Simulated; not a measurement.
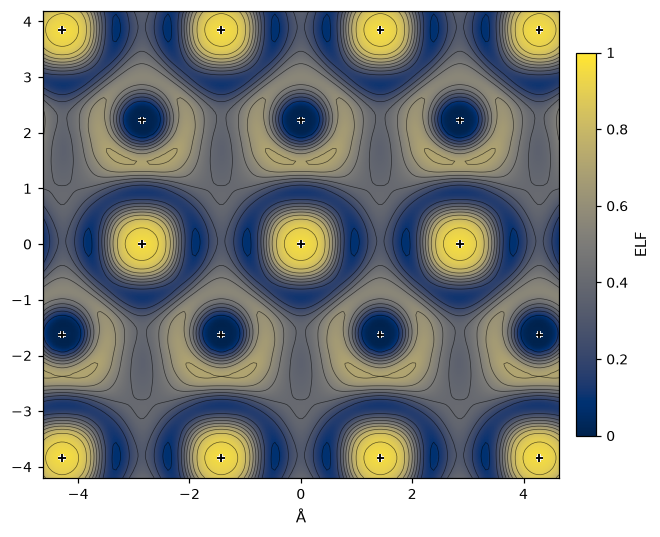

The ELF on a plane through atoms (crosses mark nuclei in the plane).

The calculation used an electronic-structure code, DFT r2SCAN, scalar-relativistic, plane waves, PAW.

Candidates:
A. BiBrO, a = 3.93 Å, b = 3.93 Å, c = 8.53 Å, α = 90.00°, β = 90.00°, γ = 90.00°. Space group P4/nmm.
B. BiClO, a = 3.89 Å, b = 3.89 Å, c = 7.59 Å, α = 90.00°, β = 90.00°, γ = 90.00°. Space group P4/nmm.
C. CrB, a = 2.86 Å, b = 7.69 Å, c = 2.86 Å, α = 90.00°, β = 90.00°, γ = 90.00°. Space group Cmcm; computed pressure about 15 GPa in this cell; computed without spin polarisation.

> Which system is this?

Candidate C: CrB on the (001) plane of the conventional cell, which holds Cr and B. Cr–B (2.16 Å): the ELF peaks at about 0.55 in the valence shell of B, 0.8 Å from its nucleus, and is about 0.25 at the midpoint: no shared electron pair shows on this line. Cr–B (2.22 Å): the ELF peaks at about 0.70 in the valence shell of B, 0.7 Å from its nucleus, and is about 0.25 at the midpoint.

Run times: 3 timed runs behind this (inputs of 4 to 6 atoms) took 31 s to 2.6 min of wall time each, on one thread of Arm Neoverse V2 or Intel Xeon Platinum 8488C (Sapphire Rapids). The hosts were shared, so the times are rough. The program was a development build.
